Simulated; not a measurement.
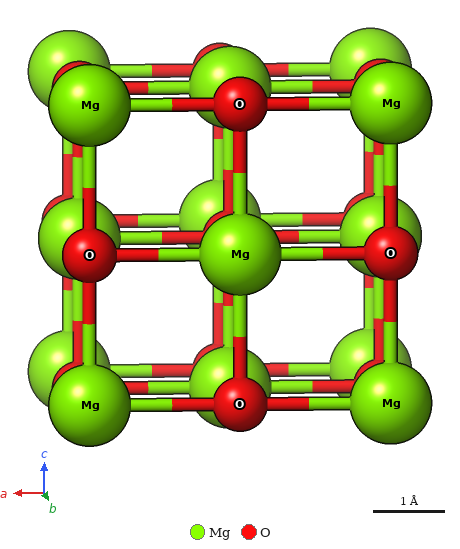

This is crystalline MgO (set up in Fm-3m). The picture is a ball-and-stick view of the conventional cell (4 times the calculation's cell), seen from a free direction. Lengths and directions refer to the drawn axes.

The calculation used DFT PBE, scalar-relativistic, plane waves, PAW. Set-up: plane-wave cutoff 420 eV; k-point mesh 10 × 10 × 10; occupations gaussian; smearing width 0.02 eV; no spin polarisation.

Change: The crystal is put under a hydrostatic pressure of 60 GPa. Cell and atoms are relaxed at that pressure.

The input:
```yaml
crystal:
  lattice:
    - [0.0, 1.9709836538, 1.9709836538]
    - [1.9709836538, 0.0, 1.9709836538]
    - [1.9709836538, 1.9709836538, 0.0]
  atoms:
    - { symbol: Mg, position: [0.0, 0.0, 0.0] }
    - { symbol: O, position: [0.5, 0.5, 0.5] }
basis:
  ecutwfc: 420
kpoints:
  mp_grid: { grid: [10, 10, 10] }
hamiltonian:
  xc: pbe
scf:
  occupations: { method: gaussian, width: 0.02 }
output:
  forces: true
  stress: true
  eigenvalues: true
relax:
  adjacent_minimum: "off"
  f_tol: 0.008
  max_steps: 50
  cell: { stress_tol: 0.08, p_target: 60.0 }
```

Run as
```bash
dft run input.yaml --threads 1 --pin off --max-ram 2560MiB --backend cpu --events-out ev --progress --plain --runs-dir out
```

Question: Predict the response.

Answer: The energy rises by 316 meV per atom. The pressure goes from 0.0 to 59.9 GPa. The gap on the k-mesh: 4.46 eV before, 7.11 eV after. The drawn cell changes as follows: a = b = c 4.254 → 3.922 Å (−7.8 %); the volume changes by −21.6 %. The atoms keep their places relative to the cell (all moves are under 0.005 Å). Near-neighbour distances before and after: Mg–O 2.127 → 1.961 Å. The space group stays Fm-3m (No. 225).

The changed structure in the same view:

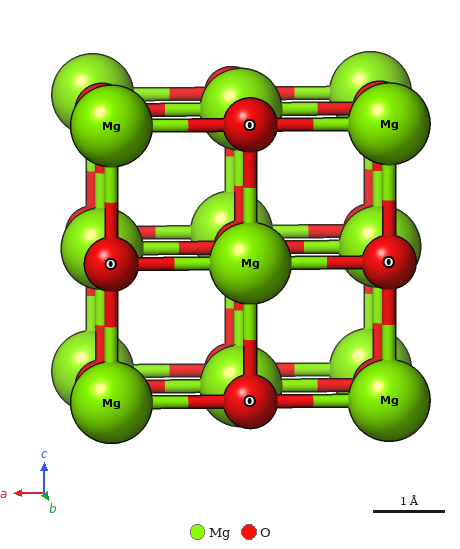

Timing: one of the runs behind this (2 atoms in its input), needed 2.1 s (wall time) on one thread of Intel Xeon Platinum 8488C (Sapphire Rapids), with a peak memory of 0.34 GiB. The host was shared, and the program was a development build.
